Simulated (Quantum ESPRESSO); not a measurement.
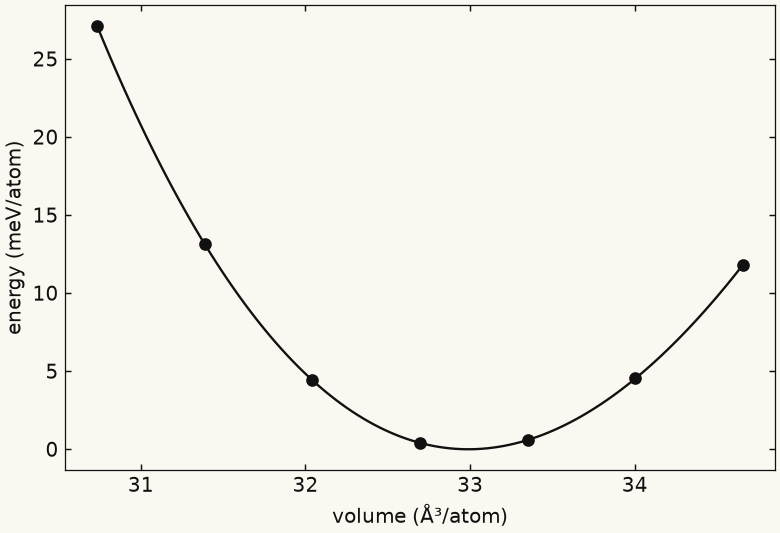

The plot gives the computed energy against volume.

Calculation (Quantum ESPRESSO 7.5): plane-wave DFT, no spin polarisation; energies at scaled volumes of the given cell, shape and fractions fixed, counted from the fit's minimum, third-order Birch-Murnaghan fit. Level: PBE.

### For which of these solids was it computed?
A. Te, C2/m (No. 12)
B. Cu₃N, Pm-3m (No. 221)
C. SrTl, Pm-3m (No. 221)

A, Te: energy from 0.40 meV/atom to 27.10 meV/atom, V0 32.99 Å³/atom, B0 49.3 GPa. The others give: Cu₃N, energy from 0.08 meV/atom to 33.19 meV/atom, V0 14.01 Å³/atom, B0 117 GPa; SrTl, energy from 0.13 meV/atom to 38.99 meV/atom, V0 34.5 Å³/atom, B0 25.1 GPa.

For SrTl, limits of the calculation: spin-orbit coupling left out, heavy elements.

For Te, limits of the calculation: the atomic fractions, and in a volume scan the shape, are frozen while scaling, which makes layered, chain and framework solids too stiff.

Timing: 3 timed runs behind this (PBE equation of state; inputs of 2 to 4 atoms) took 2.4 to 7.8 min of wall time each, on one thread of various Arm Neoverse and Intel Xeon processors. Launch command: `OMP_NUM_THREADS=1 pw.x -in pw.in > pw.out`. The hosts were shared with other jobs, which can slow a run.
